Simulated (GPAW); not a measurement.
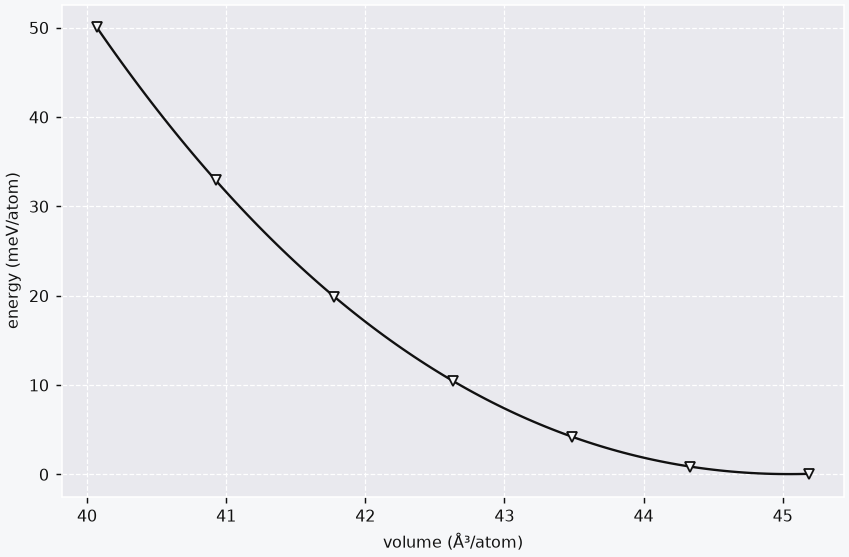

The picture above shows the energy against volume.

Method: PAW DFT in plane waves, on a grid or in atomic orbitals, no spin polarisation; energies at scaled volumes of the given cell, shape and fractions fixed, counted from the fit's minimum, third-order Birch-Murnaghan fit (GPAW 26.7.0). Level: r2SCAN.

**For which of these solids was it computed?**
A. GaSb, F-43m (No. 216)
B. I, Cmce (No. 64)
C. Si₂Mo, I4/mmm (No. 139)

B, I: energy from 0.03 meV/atom to 50.07 meV/atom, V0 45.05 Å³/atom, B0 23 GPa. The others give: Si₂Mo, energy from 0.02 meV/atom to 35.16 meV/atom, V0 13.39 Å³/atom, B0 220 GPa; GaSb, energy from 0.07 meV/atom to 22.36 meV/atom, V0 28.74 Å³/atom, B0 54 GPa.

For GaSb, limits of the calculation: the fit and the printed pressures may not fully agree, or the minimum may lie near the end of the range.

For I, limits of the calculation: the fit and the printed pressures may not fully agree, or the minimum may lie near the end of the range; the atomic fractions, and in a volume scan the shape, are frozen while scaling, which makes layered, chain and framework solids too stiff.

For Si₂Mo, limits of the calculation: the fit and the printed pressures may not fully agree, or the minimum may lie near the end of the range; the atomic fractions, and in a volume scan the shape, are frozen while scaling, which makes layered, chain and framework solids too stiff.

Time and hardware: 3 timed runs behind this (r2SCAN equation of state; inputs of 2 to 4 atoms) took 7.3 to 11 min of wall time each, on 1 to 4 threads or MPI ranks of AMD EPYC 7R43 (Zen 3) or Arm Neoverse V1. The hosts were shared with other jobs.
